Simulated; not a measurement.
## Geometry relaxation, with input and output: MgO

The run: geometry relaxation of MgO (2 atoms in the cell). Method and program: DFT, r2SCAN, plane waves, PAW, no spin polarisation.

The structure derives from an entry of the Crystallography Open Database. Figures and captions count atoms from 1; the log counts them from 0 in places.

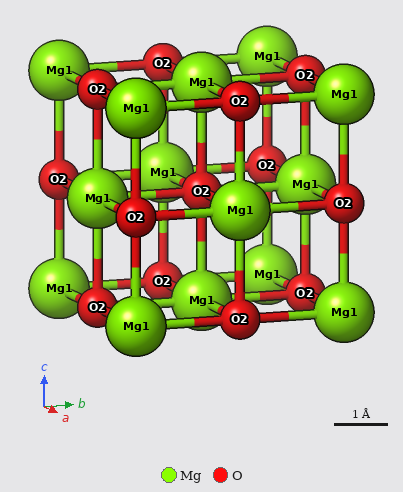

Fig. 1: The starting structure (ball-and-stick view of the cell 4 times as large as that of the calculation, set on its symmetry axes, seen slightly off an axis; atoms are numbered from 1 in the order of the input).

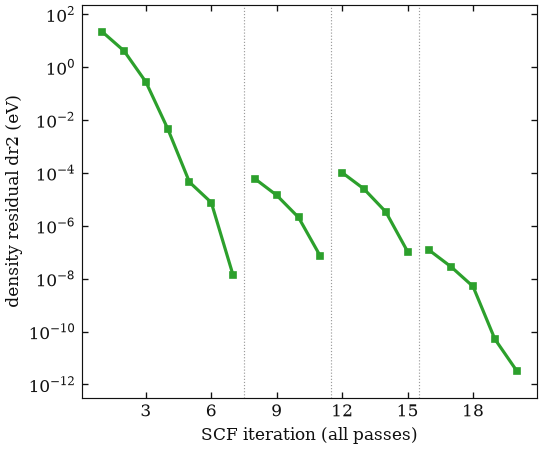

Fig. 2: Convergence of the self-consistent field: density residual dr2 against the SCF iteration. The dotted lines part the SCF passes of the relaxation: geometry steps, rejected trials and re-solves on a re-selected basis. The passes take 7, 4, 4 and 5 iterations.

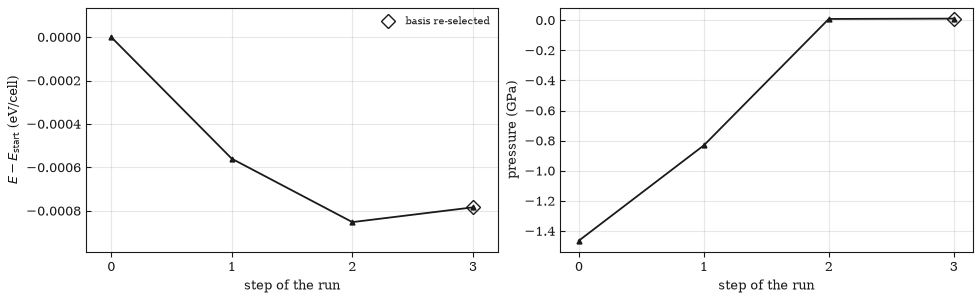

Fig. 3: Progress of the relaxation, step by step (the first geometry is step 0 here and step 1 in the log). The energy falls by 0.9 meV per cell of the calculation in 2 geometry steps. All forces vanish by symmetry, so only the cell relaxes. The pressure goes from −1.46 to 0.01 GPa. The atoms keep their places relative to the cell (all moves are under 0.005 Å). The volume changes by −0.9 %, with a = b = c 4.217 → 4.204 Å (−0.3 %). Distances before and after: Mg1–O2 2.108 → 2.102 Å. The space group stays Fm-3m (No. 225). A last SCF at the same geometry on a re-selected plane-wave basis shifts the energy by +0.1 meV per cell of the calculation. (Atoms are counted from 1 in the order of the input.)

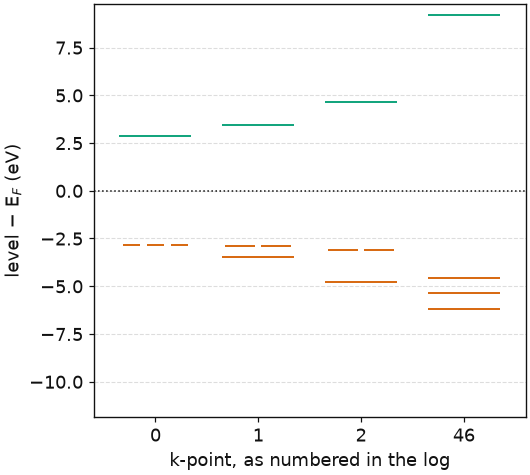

Fig. 4: Kohn–Sham levels near the Fermi level (dotted) at the few k-points that the log prints; levels within 0.02 eV of each other stand side by side. Among these points the highest filled and lowest empty levels are 5.68 eV apart, which is the gap on the mesh.

The input that produced these results follows, with the program's output.

## Input
```yaml
crystal:
  lattice:
    - [0.0, 2.1085, 2.1085]
    - [2.1085, 0.0, 2.1085]
    - [2.1085, 2.1085, 0.0]
  atoms:
    - { symbol: Mg, position: [0.0, 0.0, 0.0] }
    - { symbol: O, position: [0.5, 0.5, 0.5] }
basis:
  ecutwfc: 500
kpoints:
  mp_grid: { grid: [10, 10, 10] }
hamiltonian:
  xc: r2scan
scf:
  occupations: { method: gaussian, width: 0.02 }
  initial_density: { chi_scale: 0.3 }
output:
  forces: true
  eigenvalues: true
  stress: true
relax:
  adjacent_minimum: "off"
  f_tol: 0.005
  max_steps: 80
  cell: { stress_tol: 0.05 }
```

Launched with:
```bash
dft run input.yaml --threads 1 --pin off --max-ram 2560MiB --backend cpu --events-out ev --progress --plain --runs-dir out
```

## What the program printed
```
Engine: dft, aarch64-unknown-linux-gnu
Pseudopotentials: kind: paw
Pseudopotential: Mg, paw, valence charge 10, recommended cutoff 500 eV (meta_gga), Mg.paw
Pseudopotential: O, paw, valence charge 6, recommended cutoff 500 eV (meta_gga), O.paw
Functional definition: r2SCAN
  parameter k0 = 0.174
  parameter k1 = 0.065
  parameter a1 = 4.9479
  exchange = r2scan_x(k0 = k0, k1 = k1, a1 = a1)
  correlation = r2scan_c
Crystal: 2 atoms, lattice volume = 18.748 Å³
Basis set: ecut = 500 eV, 531 PW (Γ), exchange–correlation on 96×96×96 points (64 copies of the dense FFT grid, shifted against one another)
Bands: 12, of which v1, the nominal top of the filled ones, is band 8 counted from 1 (7 counted from 0)
Symmetry: 48 space group operations
Space group: Fm-3m (ITA 225), of the structure as read, at distance tolerance 2.7e-5 Å
k-points: 47 of 1000
Non-local potential: Mg, projectors of the file, l = 0: 3, l = 1: 2, l = 2: 1
Non-local potential: O, projectors of the file, l = 0: 2, l = 1: 2, l = 2: 1
PAW form: soft (Blöchl's): semilocal exchange-correlation on the pseudo side does not see the compensation charge
PAW frozen core: Mg, regenerated for the run's functional (the file was generated under x = pbe(κ = 0.804, μ = 0.2195149727645171), c = pbe(β = 0.06672455060314922))
PAW frozen core: O, regenerated for the run's functional (the file was generated under x = pbe(κ = 0.804, μ = 0.2195149727645171), c = pbe(β = 0.06672455060314922))
PAW one-centre angular grid: Mg, 302 points (default); XC on 224 Gauss nodes
PAW one-centre angular grid: O, 302 points (default); XC on 160 Gauss nodes
Initial density: superposition of atomic densities (chi_scale 0.3, normalization cell, long waves kept (reshape's long-wave potential 0.00 eV rms))
Initial wavefunctions: pseudopotential atomic-orbital guess
Functional: x = r2scan, c = r2scan; τ floored in thin density (d = 2e-4 eV/Å³)
SCF iter   1: F=—  HF=-2505.151913 eV  |F-HF|=—  |Δ(HF+E_count)|=         —  Δρ=3.72e-1  dr2=2.18e1  dr2_τ=3.32e-1  ethr=3.10e-3  ⟨swp⟩=6.0  Hψ=3725  notcnv=0
preconditioner: auto → none  [insulator: Δε(μ)=1.388 eV  Ē_g=16.782 eV  σ=0.020 eV  W_gap=1.00  n_scr=8 (ndim 8)  ℏωp=24.3 eV  f_vac=0.000  D(μ)=0.00/eV (n_scr^D=0)  ε∞_Penn≈3.1]
SCF iter   2: F=—  HF=-2498.954910 eV  |F-HF|=—  |Δ(HF+E_count)|=    6.20e0  Δρ=1.79e-1  dr2=4.12e0  dr2_τ=9.94e-1  ethr=3.10e-3  ⟨swp⟩=4.0  Hψ=1944  notcnv=0
SCF iter   3: F=—  HF=-2498.136803 eV  |F-HF|=—  |Δ(HF+E_count)|=   8.18e-1  Δρ=4.63e-2  dr2=2.77e-1  dr2_τ=1.60e-2  ethr=3.10e-3  ⟨swp⟩=2.0  Hψ=1300  notcnv=0
SCF iter   4: F=—  HF=-2498.323212 eV  |F-HF|=—  |Δ(HF+E_count)|=   1.86e-1  Δρ=6.38e-3  dr2=4.76e-3  dr2_τ=7.31e-4  ethr=1.73e-3  ⟨swp⟩=2.6  Hψ=1101  notcnv=0
SCF iter   5: F=—  HF=-2498.334158 eV  |F-HF|=—  |Δ(HF+E_count)|=   1.09e-2  Δρ=7.46e-4  dr2=4.49e-5  dr2_τ=6.74e-6  ethr=2.98e-5  ⟨swp⟩=2.4  Hψ=1162  notcnv=0
SCF iter   6: F=—  HF=-2498.334218 eV  |F-HF|=—  |Δ(HF+E_count)|=   5.97e-5  Δρ=3.05e-4  dr2=7.61e-6  dr2_τ=8.38e-7  ethr=2.80e-7  ⟨swp⟩=1.0  Hψ=564  notcnv=0
SCF iter   7: F=-2498.334227 eV  HF=-2498.334227 eV  |F-HF|=4.51e-9  |Δ(HF+E_count)|=   9.59e-6  Δρ=1.51e-5  dr2=1.35e-8  dr2_τ=2.98e-9  ethr=6.25e-10  ⟨swp⟩=3.1  Hψ=2376  notcnv=0
SCF 1 converged in 7 iterations: F = -2498.334227 eV  dr2 = 1.35e-8
  greatest PAW one-centre occupation: 1.000 electrons in one spin orbital (limit 2), on the Mg atom at site 0 (counted from 0), in its partial waves of l = 0
relax step   1: F+E_penalty+E_count = -2498.33422730 eV  Δ(F+E_penalty+E_count) = +0.000e0 eV  max|allowed force component| = 1.231e-29 eV/Å  Δτ_max = 0.0000 Å  P = -1.464 GPa  Ω = 18.748 Å³  (7 SCF iters, dr2 threshold 1.00e-7 eV, accepted)
Crystal: 2 atoms, lattice volume = 18.675 Å³
Basis set: ecut = 500 eV, 459 PW (Γ), exchange–correlation on 96×96×96 points (64 copies of the dense FFT grid, shifted against one another)
Initial density: handed on by an earlier stage of this run
Initial wavefunctions: those handed on with the density
iter 1 solved again at ethr=3.65e-7 eV; its pass at ethr=3.10e-3 eV (dr2=5.84e-5 eV) is discarded
SCF iter   1: F=—  HF=-2498.334747 eV  |F-HF|=—  |Δ(HF+E_count)|=         —  Δρ=5.64e-4  dr2=6.02e-5  dr2_τ=7.53e-5  ethr=3.65e-7  ⟨swp⟩=2.0  Hψ=3807  notcnv=0
preconditioner: auto → none  [insulator: Δε(μ)=5.625 eV  Ē_g=19.897 eV  σ=0.020 eV  W_gap=1.00  n_scr=8 (ndim 8)  ℏωp=24.3 eV  f_vac=0.000  D(μ)=0.00/eV (n_scr^D=0)  ε∞_Penn≈2.5]
SCF iter   2: F=—  HF=-2498.334787 eV  |F-HF|=—  |Δ(HF+E_count)|=   4.00e-5  Δρ=3.73e-4  dr2=1.43e-5  dr2_τ=2.38e-6  ethr=3.65e-7  ⟨swp⟩=2.0  Hψ=962  notcnv=0
SCF iter   3: F=—  HF=-2498.334786 eV  |F-HF|=—  |Δ(HF+E_count)|=   3.64e-7  Δρ=1.30e-4  dr2=2.08e-6  dr2_τ=5.16e-7  ethr=8.95e-8  ⟨swp⟩=2.0  Hψ=741  notcnv=0
SCF iter   4: F=-2498.334787 eV  HF=-2498.334787 eV  |F-HF|=8.04e-8  |Δ(HF+E_count)|=   4.05e-7  Δρ=3.74e-5  dr2=7.09e-8  dr2_τ=1.32e-8  ethr=1.25e-9  ⟨swp⟩=3.0  Hψ=2094  notcnv=0
SCF 2 converged in 4 iterations: F = -2498.334787 eV  dr2 = 7.09e-8
relax step   2: F+E_penalty+E_count = -2498.33478685 eV  Δ(F+E_penalty+E_count) = -5.596e-4 eV  max|allowed force component| = 2.215e-29 eV/Å  Δτ_max = 0.0000 Å  P = -0.831 GPa  Ω = 18.675 Å³  energy of the carried Pulay correction = +3.542e-5 eV  (4 SCF iters, dr2 threshold 2.00e-7 eV, accepted)
Crystal: 2 atoms, lattice volume = 18.580 Å³
iter 1 solved again at ethr=6.25e-7 eV; its pass at ethr=3.10e-3 eV (dr2=1.00e-4 eV) is discarded
SCF iter   1: F=—  HF=-2498.335009 eV  |F-HF|=—  |Δ(HF+E_count)|=         —  Δρ=7.46e-4  dr2=1.03e-4  dr2_τ=1.30e-4  ethr=6.25e-7  ⟨swp⟩=2.0  Hψ=3818  notcnv=0
preconditioner: auto → none  [insulator: Δε(μ)=5.675 eV  Ē_g=19.958 eV  σ=0.020 eV  W_gap=1.00  n_scr=8 (ndim 8)  ℏωp=24.4 eV  f_vac=0.000  D(μ)=0.00/eV (n_scr^D=0)  ε∞_Penn≈2.5]
SCF iter   2: F=—  HF=-2498.335078 eV  |F-HF|=—  |Δ(HF+E_count)|=   6.97e-5  Δρ=4.93e-4  dr2=2.48e-5  dr2_τ=4.09e-6  ethr=6.25e-7  ⟨swp⟩=2.0  Hψ=1062  notcnv=0
SCF iter   3: F=—  HF=-2498.335078 eV  |F-HF|=—  |Δ(HF+E_count)|=   6.50e-8  Δρ=1.74e-4  dr2=3.38e-6  dr2_τ=8.04e-7  ethr=1.55e-7  ⟨swp⟩=2.0  Hψ=737  notcnv=0
SCF iter   4: F=-2498.335079 eV  HF=-2498.335079 eV  |F-HF|=1.27e-7  |Δ(HF+E_count)|=   1.11e-6  Δρ=4.57e-5  dr2=1.06e-7  dr2_τ=2.08e-8  ethr=1.25e-9  ⟨swp⟩=3.1  Hψ=2175  notcnv=0
SCF 3 converged in 4 iterations: F = -2498.335079 eV  dr2 = 1.06e-7
relax step   3: F+E_penalty+E_count = -2498.33507932 eV  Δ(F+E_penalty+E_count) = -2.925e-4 eV  max|allowed force component| = 5.555e-30 eV/Å  Δτ_max = 0.0000 Å  P = +0.009 GPa  Ω = 18.580 Å³  energy of the carried Pulay correction = +8.171e-5 eV  (4 SCF iters, dr2 threshold 2.00e-7 eV, accepted)
Initial wavefunctions: pseudopotential atomic-orbital guess (no wavefunctions were taken with the density)
iter 1 solved again at ethr=3.69e-8 eV; its pass at ethr=3.10e-3 eV (dr2=5.90e-6 eV) is discarded
SCF iter   1: F=—  HF=-2498.335011 eV  |F-HF|=—  |Δ(HF+E_count)|=         —  Δρ=5.17e-5  dr2=1.18e-7  dr2_τ=5.67e-8  ethr=3.69e-8  ⟨swp⟩=3.4  Hψ=4849  notcnv=0
preconditioner: auto → none  [insulator: Δε(μ)=5.685 eV  Ē_g=19.961 eV  σ=0.020 eV  W_gap=1.00  n_scr=8 (ndim 8)  ℏωp=24.4 eV  f_vac=0.000  D(μ)=0.00/eV (n_scr^D=0)  ε∞_Penn≈2.5]
SCF iter   2: F=—  HF=-2498.335011 eV  |F-HF|=—  |Δ(HF+E_count)|=   1.02e-7  Δρ=2.42e-5  dr2=2.80e-8  dr2_τ=7.04e-9  ethr=7.36e-10  ⟨swp⟩=2.2  Hψ=950  notcnv=0
SCF iter   3: F=—  HF=-2498.335011 eV  |F-HF|=—  |Δ(HF+E_count)|=   3.83e-8  Δρ=6.18e-6  dr2=5.09e-9  dr2_τ=6.34e-10  ethr=1.75e-10  ⟨swp⟩=2.4  Hψ=845  notcnv=0
SCF iter   4: F=—  HF=-2498.335011 eV  |F-HF|=—  |Δ(HF+E_count)|=   1.14e-9  Δρ=1.04e-6  dr2=5.23e-11  dr2_τ=3.19e-11  ethr=3.18e-11  ⟨swp⟩=2.0  Hψ=730  notcnv=0
SCF iter   5: F=-2498.335011 eV  HF=-2498.335011 eV  |F-HF|=2.27e-12  |Δ(HF+E_count)|=  9.28e-11  Δρ=2.20e-7  dr2=3.32e-12  dr2_τ=1.01e-12  ethr=1.00e-12  ⟨swp⟩=5.3  Hψ=2083  notcnv=0
SCF 4 converged in 5 iterations: F = -2498.335011 eV  dr2 = 3.32e-12
relax step   4: F+E_penalty+E_count = -2498.33501121 eV  Δ(F+E_penalty+E_count) = +6.812e-5 eV  max|allowed force component| = 4.815e-30 eV/Å  Δτ_max = 0.0000 Å  P = +0.011 GPa  Ω = 18.580 Å³  stress off target by 1.10e-2 GPa  SCF on the basis re-selected at this cell (its energy is not comparable with the rows above)  (5 SCF iters)
basis re-selected at this cell: Δ(F+E_penalty+E_count) = +6.812e-5 eV, ΔP = +0.002 GPa vs the last step (what re-selecting the basis moved, of the pressure what is left beyond the Pulay correction that the steps carried, after the strain that the cell walked since its last selection, with what the two solves' SCF thresholds leave and, on support functions, any second-order correction that the steps lacked; it is no measure of the basis error at this ecutwfc). This SCF's stress stands 1.10e-2 GPa from its target on what of the cell is left free (relax.cell.stress_tol is 5.00e-2 GPa) and its largest allowed force component is 4.82e-30 eV/Å (relax.f_tol is 5.00e-3 eV/Å): within both
SCF converged after 5 iterations
Free energy (F): -2498.335011 eV
Harris-Foulkes:  -2498.335011 eV  (|F-HF|=2.27e-12)
Internal energy: -2498.335011 eV  (E = F + TS)
E sigma→0 (E₀):  -2498.335011 eV
Fermi energy:    10.628276 eV
--- Per-component energies (eV) ---
  E_band       = -311.233069
  E_kinetic    = 256.748133
  E_local      = -1601.540490  (includes V_loc(G=0)·N_el)
  E_nonlocal   = 142.538076
  E_hartree    = 554.984827
  E_xc         = -103.293918
  E_vxc        = -149.070866  (∫ρ·V_xc dr)
  E_paw        = -455.983849  (= ΣΔE_a)
  E_vpaw       = -79.515620  (= ΣTr[D̂ρ^β])
  E_aug_tail   = 0.001032  (compensation charges beyond the density's cutoff)
  E_vtau       = 9.637011  (kinetic-family band-sum trace: ∫τ·v_τ [+ j·A + Jᵃ·Aᵃ] dr)
  E_ewald      = -1291.730674
  E_core_change = -0.058149  (= ΣΔE_core)
  E_smearing   = -0.000000  (= −TS)
  E_closure    = 0.000000  (closes the sum)
  Σ components = -2498.335011   (vs F -2498.335011, Δ=0.00e0)
--- Forces (eV/Å), atoms counted from 1 ---
  atom   1  Mg    -0.00000000     0.00000000     0.00000000
  atom   2  O      0.00000000     0.00000000     0.00000000
  max |Σ_I F_I| component: 9.30e-30 eV/Å
--- Stress (GPa, compression-positive) ---
        0.010973      -0.000000      -0.000000
       -0.000000       0.010973      -0.000000
       -0.000000      -0.000000       0.010973
  P = ⅓ Tr σ = 0.0110 GPa (0.110 kbar)
--- Band table (eV; the first three rows and the last of 47) ---
  k-point 0: bands = ["-67.1172", "-32.1959", "-32.1959", "-32.1959", "-10.4452", "7.7859", "7.7859", "7.7859", "13.4706", "24.6426", "24.6426", "24.6426"]
  k-point 1: bands = ["-67.1165", "-32.2044", "-32.1967", "-32.1967", "-10.3365", "7.1582", "7.7158", "7.7158", "14.0833", "23.4061", "24.8976", "24.8976"]
  k-point 2: bands = ["-67.1144", "-32.2265", "-32.1988", "-32.1988", "-10.0387", "5.8405", "7.5380", "7.5380", "15.2950", "21.9057", "25.4318", "25.4318"]
  k-point 46: bands = ["-67.1062", "-32.2532", "-32.2397", "-32.2268", "-8.8749", "4.4402", "5.2474", "6.0420", "19.8274", "20.9117", "21.1259", "24.9979"]
--- Relaxed structure (3 steps of the walk, 3 accepted, 1 SCFs on fresh bases) ---
  F+E_penalty+E_count = -2498.33501121 eV   max|allowed force component| = 4.815e-30 eV/Å   (the final SCF, on the basis selected at the relaxed cell)
  cell:  # Å, volume = 18.5797 Å³
    - [1.6687343407733056e-33, 2.1021767760391366, 2.1021767760391366]
    - [2.1021767760391366, 1.7324264911845008e-33, 2.1021767760391366]
    - [2.1021767760391366, 2.1021767760391366, 1.1464587074015077e-34]
  atoms:
    - { symbol: Mg, position: [-5.946695000364858e-37, 4.757356000252946e-37, 1.6650746001224957e-36] }
    - { symbol: O, position: [0.5, 0.5, 0.5] }
```

## Trajectory as extended XYZ (Å, eV, eV/Å), 4 frames, from step=1 to step=4
```
2
Lattice="0.0000 2.1085 2.1085 2.1085 0.0000 2.1085 2.1085 2.1085 0.0000" Properties=species:S:1:pos:R:3:forces:R:3 step=1 energy=-2498.33423 pressure_GPa=-1.46
Mg    0.0000    0.0000    0.0000    0.0000   0.0000   0.0000
O     2.1085    2.1085    2.1085    0.0000   0.0000   0.0000
2
Lattice="0.0000 2.1058 2.1058 2.1058 0.0000 2.1058 2.1058 2.1058 0.0000" Properties=species:S:1:pos:R:3:forces:R:3 step=2 energy=-2498.33479 pressure_GPa=-0.83
Mg    0.0000    0.0000    0.0000    0.0000   0.0000   0.0000
O     2.1058    2.1058    2.1058    0.0000   0.0000   0.0000
2
Lattice="0.0000 2.1022 2.1022 2.1022 0.0000 2.1022 2.1022 2.1022 0.0000" Properties=species:S:1:pos:R:3:forces:R:3 step=3 energy=-2498.33508 pressure_GPa=0.01
Mg    0.0000    0.0000    0.0000    0.0000   0.0000   0.0000
O     2.1022    2.1022    2.1022    0.0000   0.0000   0.0000
2
Lattice="0.0000 2.1022 2.1022 2.1022 0.0000 2.1022 2.1022 2.1022 0.0000" Properties=species:S:1:pos:R:3:forces:R:3 step=4 energy=-2498.33501 pressure_GPa=0.01
Mg    0.0000    0.0000    0.0000    0.0000   0.0000   0.0000
O     2.1022    2.1022    2.1022    0.0000   0.0000   0.0000
```

## Summary

```csv
quantity,value
outcome,converged
space group (tolerance 0.01 Å),Fm-3m (225)
electrons treated,16
free energy,−2498.3350 eV
Fermi energy,10.628 eV
gap on the k-point mesh,5.68 eV
pressure,0.01 GPa
final volume,18.58 Å³
largest force (length of the vector) at the end,under 0.001 eV/Å
final cell,"a = 2.973 Å, b = 2.973 Å, c = 2.973 Å, α = 60.00°, β = 60.00°, γ = 60.00°"
hardware,"1 thread of Arm Neoverse V1, 112 GiB of memory available, shared host"
wall time,8.3 s
peak memory,0.32 GiB
```

## Remarks

Settings noted for this run: scf.initial_density.chi_scale set to 0.3.
